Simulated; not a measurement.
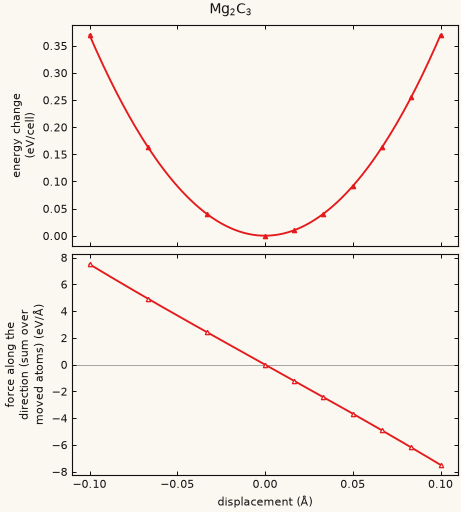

Plotted: energy change and force along the direction (sum over moved atoms) against displacement for Mg₂C₃, space group C2/m (No. 12).

Starting cell:
```yaml
crystal:
  lattice:
    - [2.38702, -2.33941, -0.00634]
    - [2.38702, 2.33941, -0.00634]
    - [-1.22536, 0.00000, 4.85842]
  atoms:
    - { symbol: Mg, position: [0.80824, 0.80824, 0.19843] }
    - { symbol: Mg, position: [0.19176, 0.19176, 0.80157] }
    - { symbol: C, position: [0.30417, 0.30417, 0.26146] }
    - { symbol: C, position: [0.69583, 0.69583, 0.73854] }
    - { symbol: C, position: [0.50000, 0.50000, 0.50000] }
```

Computed with an electronic-structure code: one atom of a crystal moved along a line, all else fixed, by plane-wave density functional theory with PAW datasets, free energies less that of the undisturbed cell; scalar-relativistic. Level: r2SCAN, no spin polarisation.

| setting | value |
| --- | --- |
| wave cutoff | 500 eV |
| k mesh | 8×8×6 |
| occupations | Gaussian |
| smearing width | 0.05 eV |
| k shift | (0, 0, 0) (mesh steps) |
| start | relaxed |
| moved atom | 5 |
| direction | (0, 0, 1) (Cartesian unit vector) |

The points at displacement −0.0667, 0.0333 and 0.1 follow from computed ones by symmetry.

Does the undistorted structure sit at the bottom of the curve?

Yes: the energy rises on both sides of the starting structure, which is therefore a minimum along this path.

What does the force along the direction (sum over moved atoms) do across the range?

It falls from 7.5 eV/Å at displacement −0.1000 Å to −7.5 eV/Å at 0.1000 Å, and changes sign near 0.000 Å.

The computed values:

| displacement (Å) | energy change (eV/cell) | force along the direction (sum over moved atoms) (eV/Å) |
| --- | --- | --- |
| −0.1000 | 0.3696 | 7.5 |
| −0.0667 | 0.1631 | 4.9 |
| −0.0333 | 0.0405 | 2.4 |
| 0.0000 | 0.0000 | 0.0 |
| 0.0167 | 0.0102 | −1.2 |
| 0.0333 | 0.0405 | −2.4 |
| 0.0500 | 0.0914 | −3.7 |
| 0.0667 | 0.1631 | −4.9 |
| 0.0833 | 0.2553 | −6.2 |
| 0.1000 | 0.3696 | −7.5 |

Time and hardware: 6 of the runs behind this (r2SCAN single point; inputs of 5 atoms) needed 16 to 21 s of wall time each (median 21 s), on one thread of Arm Neoverse V2. Launch command: `dft run input.yaml --threads 1 --pin off --max-ram 2560MiB --backend cpu --events-out ev --progress --plain --runs-dir out`. The hosts were shared with other jobs. The program was a development build.
